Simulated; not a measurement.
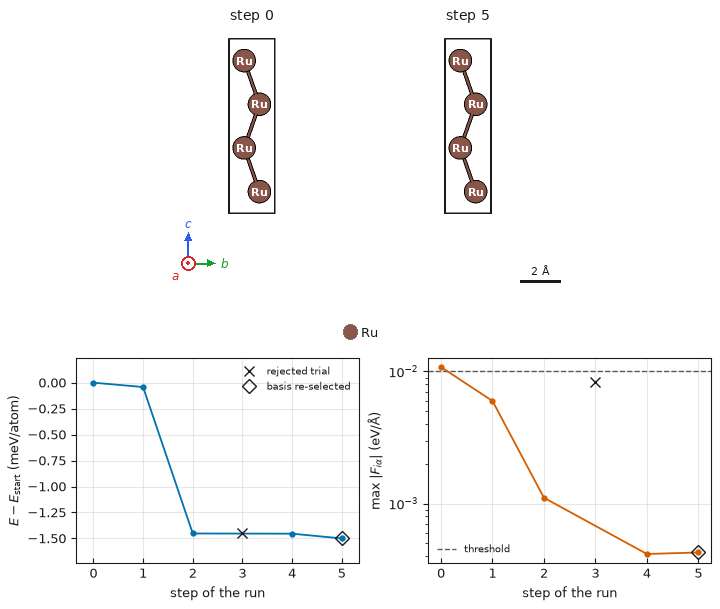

First and last geometry of a relaxation of a crystal of Ru (set up in Cmcm), with the history of the run. A ball-and-stick model of the reduced cell, seen along the a axis. Lengths and directions refer to the drawn axes.

Case: film's bulk on the substrate's plane, third vector and atoms relaxed.

Method: DFT PBE, scalar-relativistic, plane waves, PAW. (plane-wave cutoff 420 eV; k-point mesh 8 × 4 × 25; occupations gaussian; smearing width 0.1 eV; no spin polarisation; cell relaxed at fixed a, b, gamma; force threshold 0.01 eV/Å; at most 50 steps)

### Read the history and describe the run.

It converged. The atoms keep their places relative to the cell (all moves are under 0.005 Å). Cell: a 2.683 → 2.687 Å (+0.2 %), b 2.683 → 2.689 Å (+0.2 %), c unchanged at 8.892 Å, γ 119.9° → 119.5°. Volume +0.8 %. Some distances before and after: Ru–Ru 2.688 → 2.709 Å, Ru–Ru 2.683 → 2.689 Å, Ru–Ru 2.711 → 2.716 Å. Within 0.06 Å the space group is P6_3/mmc at the start and P6_3/mmc at the end; at a tighter tolerance it can be lower. Over 3 accepted moves (5 points after the start) the energy falls by 1.5 meV per atom. The largest force component goes from 0.011 to 0.00043 eV/Å. Pressure: −2.13 GPa at the start and −4.50 GPa at the end. The line search rejected the trial step at point 3 of the run, counted from 0. The SCF was repeated once at an unchanged geometry on a basis and grid sized afresh for the cell, which shifted the energy by less than 0.05 meV per atom at most. The run took 26 s on 8 threads of Intel(R) Xeon(R) Platinum 8488C (Sapphire Rapids), with other jobs on the host, peak memory 0.89 GiB.
